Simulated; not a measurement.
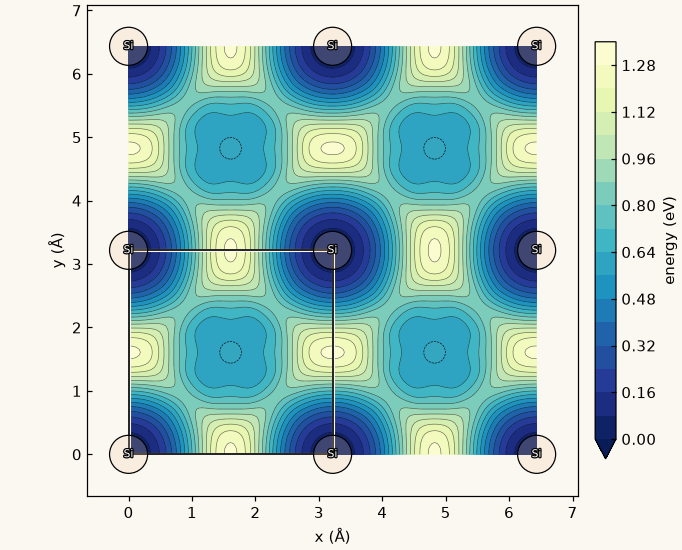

H on a Si₂Mo(001) slab cut from the I4/mmm phase, its upper half relaxed before the scan (6 atoms of substrate and one adsorbate in a 1 × 1 cell). H is moved over the surface cell; relaxed at each place: the height of the adsorbate's atoms; substrate rigid; the origin of the map has the adsorbate above Si6. Places are given modulo a cell vector. The map is drawn in real space over the plane of the surface. Grid: 8 × 8 points; 15 points were computed and 49 follow by symmetry. All energies are given in eV relative to the lowest grid point. With one adsorbate in each 1 × 1 cell, its nearest image is 3.2 Å away, so neighbouring adsorbates interact. The calculation used an electronic-structure code, DFT PBE, scalar-relativistic, plane waves, PAW. Settings: cutoff 420 eV, k-mesh 8×8×1, gaussian smearing 0.1 eV, no spin polarisation.

Drawn: filled contours, labelled circles for the atoms of the top layer and small ones for the second layer, the outline of one cell of the 2 × 2 shown. Between grid points the surface is interpolated.

The lowest grid point is at the top site over a surface Si atom, (0/8, 0/8) of the cell vectors. There is a further well near a fourfold hollow over a second-layer Mo atom, (4/8, 4/8) of the cell vectors (0.60 eV above the lowest at that grid point). The highest grid point, a bridge site between two Si atoms, (0/8, 4/8) of the cell vectors, lies 1.30 eV above the lowest. On the interpolated surface the easiest way out of the lowest well to the well at about (0.58, 0.58) of the cell vectors passes a barrier of about 0.83 eV. At the lowest point the adsorbate has 1 Si at 1.51 Å as nearest neighbours, at the highest 2 Si at 1.87 Å. Its relaxed height above the top atom is 1.51 Å at the lowest and 0.95 Å at the highest point.

H is replaced by S; all else is set up alike.

What does this change do to the map?

Answer. The minimum (interpolated where it lies between grid points) moves from the top site over a surface Si atom, (0/8, 0/8) of the cell vectors to about (0.29, 0.50) of the cell vectors. The highest place moves from a bridge site between two Si atoms, (0/8, 4/8) of the cell vectors to (1/8, 2/8) of the cell vectors [nearest 1 Si at 2.06 Å]. The span from the lowest to the highest grid point shrinks from 1.30 to 0.64 eV. The easiest pass out of the lowest well goes from about 0.83 to about 0.085 eV on the interpolated surfaces. Higher wells of the new map: the top site over a surface Si atom, (0/8, 0/8) of the cell vectors, 0.53 eV up (that grid point lay 0.00 eV up before). In the new map: at the lowest point the adsorbate has 2 Si at 2.25 Å as nearest neighbours, at the highest 1 Si at 2.06 Å. Its relaxed height above the top atom is 1.35 Å at the lowest and 1.85 Å at the highest point.

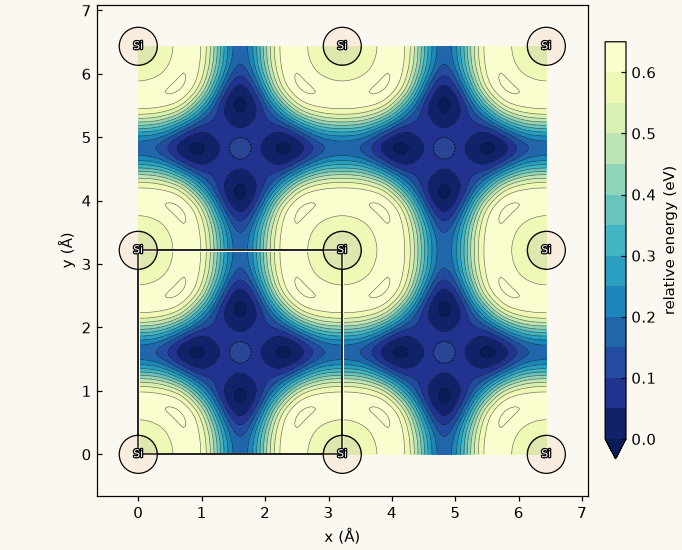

The map after the change, on a colour scale of its own. In the figure: filled contours, labelled circles for the atoms of the top layer and small ones for the second layer, the outline of one cell of the 2 × 2 shown. Between grid points the surface is interpolated.

PAW datasets: the set soft_1.

Time and hardware: of two timed runs behind this (inputs of 7 atoms), the shorter needed 24 min of wall time and the longer 30 min, on one thread of Arm Neoverse N1. Launch command: `dft run input.yaml --threads 1 --pin off --max-ram 3072MiB --backend cpu --events-out ev --progress --plain --runs-dir out`. The hosts were shared with other jobs. The program was a development build.
